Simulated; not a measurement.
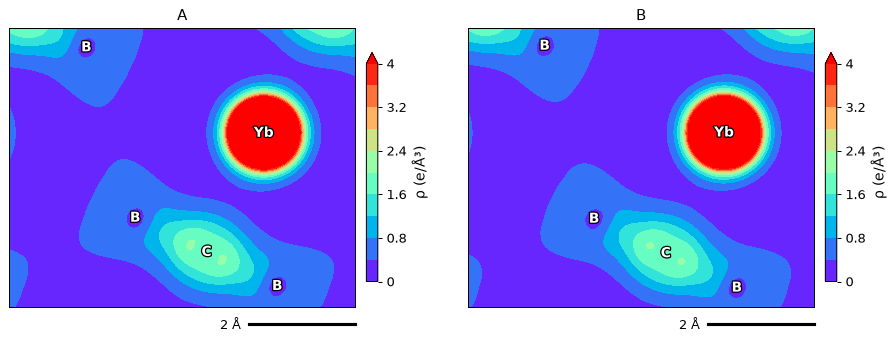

YbNi2B2C. The valence electron density of two cells that differ in size, on the (11̄0) plane of each (indices in the axes of the calculation cell), at one length scale and on one colour scale: B has 11.2 Å³ an atom and A 10.8.

Space group I4/mmm; a cell that goes back to a database of computed crystals (as listed there, or changed since), not necessarily the ambient phase; started from the YbNi2B2C prototype, which need not be the ambient phase; no Hubbard U on the f states and no spin–orbit coupling; the program warned that a starting moment wasn't kept; spin-polarised, but the moments vanished.

Method: DFT PBE, scalar-relativistic, plane waves, PAW.

The density is the valence pseudo-density of a PAW calculation; it isn't the true density close to the nuclei.

The larger cell:

```
B C Ni Yb
1.0
    -1.78929    1.78929    5.24205
     1.78929   -1.78929    5.24205
     1.78929    1.78929   -5.24205
B C Ni Yb
2 1 2 1
Cartesian
  0.0000 0.0000 3.7488
  0.0000 0.0000 6.7353
  0.0000 0.0000 5.2420
  0.0000 1.7893 2.6210
  1.7893 0.0000 2.6210
  0.0000 0.0000 0.0000
```

The smaller cell: a = 5.757 Å, b = 5.757 Å, c = 5.757 Å, α = 144.32°, β = 144.32°, γ = 51.35°.

**What changes from the larger cell to the smaller?**

From the larger cell to the smaller, the shortest Yb–B contact goes from 2.94 to 2.90 Å; Yb–C goes from 2.53 to 2.49 Å, and the density at its midpoint from 0.29 to 0.32 e/Å³; B–C goes from 1.49 to 1.48 Å; the pressure goes from −6 to 0.0 GPa.

Wall times with 6 atoms in the input: PBE fixed-volume relaxation, 2.1 min; PBE single point, 3.4 min. They ran on 4 threads of Arm Neoverse V1. Launch command: `dft run input.yaml --threads 4 --pin off --max-ram 7168MiB --backend cpu --events-out ev --progress --plain --runs-dir out`. The times give a sense of scale, and aren't a controlled comparison. The hosts were shared, and the program was a development build.
